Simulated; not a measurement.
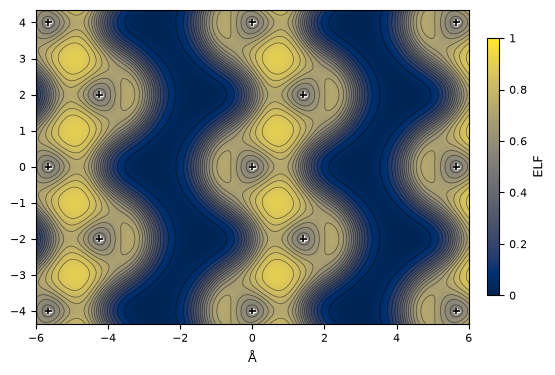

The electron localisation function on a plane through atoms (crosses mark nuclei in the plane).

Theory: Kohn-Sham DFT of a periodic cell, PBEsol, all-electron PAW datasets made for the crystal.

Candidates:
A. Ge, a = 5.66 Å, b = 5.66 Å, c = 5.66 Å, α = 90.00°, β = 90.00°, γ = 90.00°. Space group Fd-3m.
B. Ti, a = 4.57 Å, b = 4.57 Å, c = 2.83 Å, α = 90.00°, β = 90.00°, γ = 120.00°. Space group P6/mmm; a cell that goes back to a database of computed crystals (as listed there, or changed since), not necessarily the ambient phase; computed pressure about −4 GPa in this cell.
C. HfO$_{2}$, a = 5.12 Å, b = 5.12 Å, c = 5.12 Å, α = 90.00°, β = 90.00°, γ = 90.00°. Space group Fm-3m; computed pressure about −10 GPa in this cell.

Which system is this?

Candidate A: Ge on the (011) plane of the conventional cell, which holds Ge. Ge–Ge (2.45 Å): the ELF peaks at about 0.90 between the atoms.

Time and hardware: 3 timed runs behind this (PBEsol band structure; inputs of 2 to 3 atoms) needed 6 to 15 s of wall time each, on 1 to 2 threads of Arm Neoverse V1 or Arm Neoverse V2. The hosts were shared with other jobs. The program was a development build.
